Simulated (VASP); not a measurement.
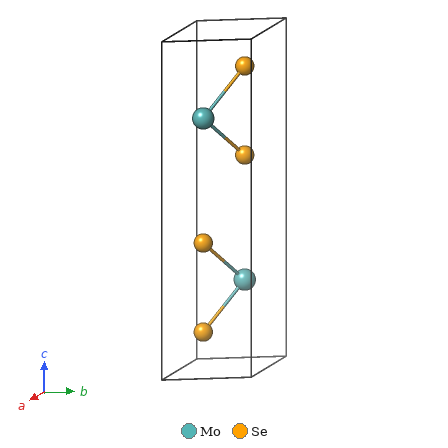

System: MoSe₂, space group P6_3/mmc (No. 194). The picture shows the cell.

Starting cell:
```yaml
crystal:
  lattice:
    - [3.27881, 0.00000, 0.00000]
    - [-1.63941, 2.83953, 0.00000]
    - [0.00000, 0.00000, 12.72656]
  atoms:
    - { symbol: Mo, position: [0.33333, 0.66667, 0.25000] }
    - { symbol: Mo, position: [0.66667, 0.33333, 0.75000] }
    - { symbol: Se, position: [0.33333, 0.66667, 0.61835] }
    - { symbol: Se, position: [0.66667, 0.33333, 0.11835] }
    - { symbol: Se, position: [0.33333, 0.66667, 0.88165] }
    - { symbol: Se, position: [0.66667, 0.33333, 0.38165] }
```

Computed with VASP 6.6.1: plane-wave DFT, no spin polarisation; elastic constants in Voigt order on the axes of the given cell. Level: PBE with D3(BJ).

k mesh 7×7×2; occupations Gaussian; smearing width 0.02 eV; potentials VASP PAW PBE potentials, recommended; wave cutoff 600 eV; read at relaxed cell.

The cell shown is the relaxed one, at which the result was read.

Predict the Young's modulus as a surface whose radius and colour give its value in each direction.

Over all directions E runs from 58 to 174 GPa, a ratio of 3.0, a strong anisotropy. E is 174 GPa along x, 174 GPa along y and 64 GPa along z, and 73 GPa along the body diagonal x + y + z. The Hill averages are K = 56 GPa and G = 41 GPa; K/G = 1.34.

Stiffness matrix C (GPa), Voigt order:
|  | xx | yy | zz | yz | xz | xy |
| --- | --- | --- | --- | --- | --- | --- |
| xx | 185.0 | 41.1 | 13.4 | 0.0 | 0.0 | 0.0 |
| yy | 41.1 | 185.0 | 13.4 | 0.0 | 0.0 | 0.0 |
| zz | 13.4 | 13.4 | 65.8 | 0.0 | 0.0 | 0.0 |
| yz | 0.0 | 0.0 | 0.0 | 22.5 | 0.0 | 0.0 |
| xz | 0.0 | 0.0 | 0.0 | 0.0 | 22.5 | 0.0 |
| xy | 0.0 | 0.0 | 0.0 | 0.0 | 0.0 | 72.0 |

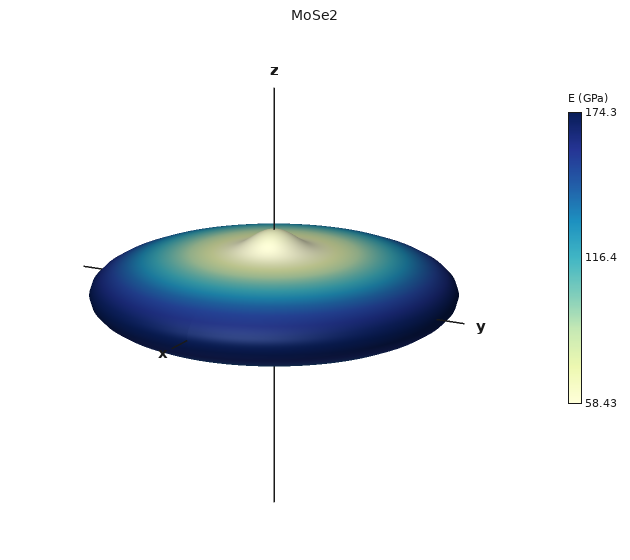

Run time: the PBE+D3(BJ) elastic-constant run behind this (6 atoms in its input) needed 56 min of wall time on one MPI rank of AMD EPYC 7R13 (Zen 3). The command was `mpirun -np 1 vasp_std > vasp.out`. The host was shared with other jobs, which can slow a run.
